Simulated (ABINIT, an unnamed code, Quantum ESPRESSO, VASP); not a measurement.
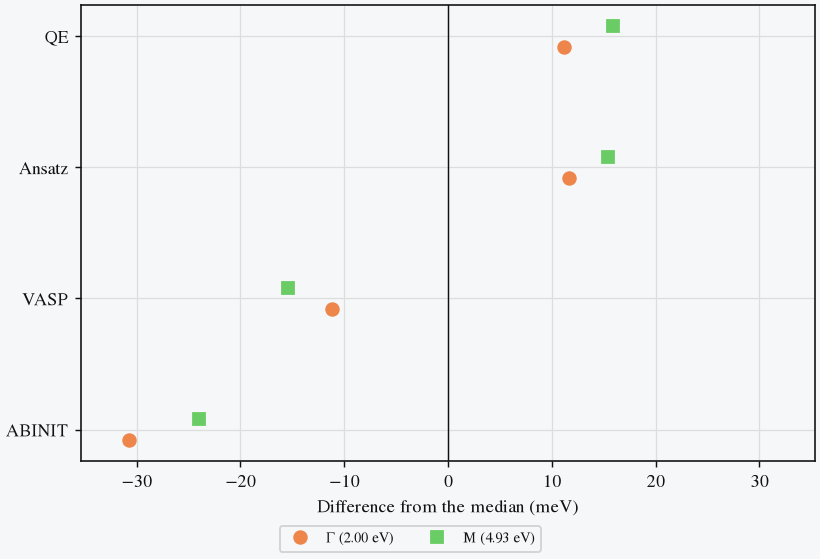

Lowest conduction level at each named k point, counted from the valence-band top at Γ, for wurtzite GaN, space group P6_3mc, 4 atoms in the cell; a = 3.180 Å, c = 5.166 Å (hexagonal axes). Four programs ran LDA (no spin polarisation, no spin-orbit coupling) on the same cell and 10×10×5 k mesh. The plot shows each result less the median of the plane-wave runs, which the legend gives.

Q: How well do the programs agree?

A: The plane-wave programs (VASP, the unnamed code, ABINIT and Quantum ESPRESSO) agree within 43 meV at these points.

| program | kind | valence electrons | Γ (eV) | M (eV) |
| --- | --- | --- | --- | --- |
| ABINIT | plane waves | 36 | 1.969 | 4.906 |
| VASP | plane waves | 36 | 1.988 | 4.914 |
| unnamed code | plane waves | 36 | 2.011 | 4.945 |
| Quantum ESPRESSO | plane waves | 36 | 2.011 | 4.946 |

Settings. JTH PAW LDA v2.0, 680 eV cutoff, Fermi-Dirac smearing of 0.05 eV (ABINIT). VASP PAW LDA potentials, release 64 (Ga_d, N), 520 eV cutoff, Fermi-Dirac smearing of 0.05 eV (VASP 6.6.1). PseudoDojo standard (LDA files), 1143 eV cutoff, Fermi-Dirac smearing of 0.05 eV (unnamed code). PseudoDojo 0.4.1 SR LDA standard, 1143 eV cutoff, Fermi-Dirac smearing of 0.05 eV (Quantum ESPRESSO 7.5).

LDA, GGA and most meta-GGA functionals understate gaps.

How long it took:

- VASP: on 1 core of an AMD EPYC 9R45 (Zen 5), started by `mpirun -np 1 vasp_std > vasp.out`.
- unnamed code: 12 s of wall time on 2 threads of an Intel Xeon at 2.5 GHz (Skylake/Cascade Lake), started by `dft run input.yaml --threads 2 --pin off --max-ram 5120MiB --backend cpu --events-out ev --progress --plain --runs-dir out`.
- ABINIT: on 1 thread of an Arm Neoverse V1, started by `abinit run.abi > log 2>&1`.
- Quantum ESPRESSO: on 1 thread of an Arm Neoverse V1, started by `OMP_NUM_THREADS=1 pw.x -in pw.in > pw.out`.

Each time is that of a single run on a shared host, so it is rough. A run may also have computed things that aren't shown. The unnamed code was a development build.
